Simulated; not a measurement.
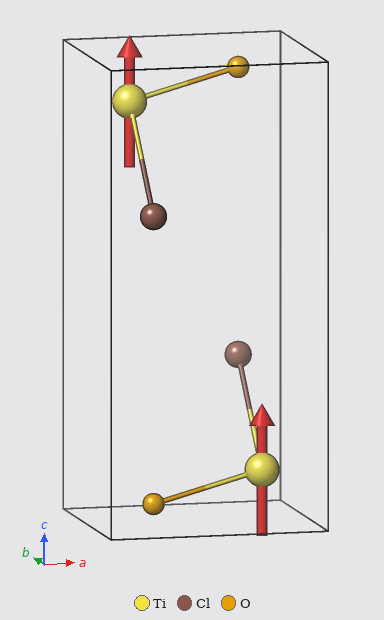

Structure drawing (ball-and-stick), viewed slightly off an axis. One simulation cell is outlined, and atoms on its boundary appear in each equivalent place. Arrows are the site magnetic moments above 0.25 μB (those induced on non-metal atoms are left out); longer means larger, and red and blue are up and down (without spin-orbit coupling the axis itself is arbitrary).

This is the lowest state found for TiClO. Calculation details: unnamed code, DFT, PAW plane waves, PBE; plane waves up to 420 eV, Brillouin-zone sampling on a 6×6×3 mesh, Gaussian smearing of 0.046 eV, collinear spins.

Question: Name the magnetic order and give the moments.

Answer: Ferromagnetic (within this cell). Site moments: 2 Ti +0.7 μB. The net spin moment of the whole cell is 2.0 μB, including what lies between the atoms and on sites without an arrow.

The picture shows a structure as deposited in the Crystallography Open Database, scaled to 102.0 % of the listed volume; the geometry isn't optimised. It went into a calculation with the program.

Cost: the run behind this (6 atoms in its input) took 60 s on one thread (processor not recorded). The program was a development build.
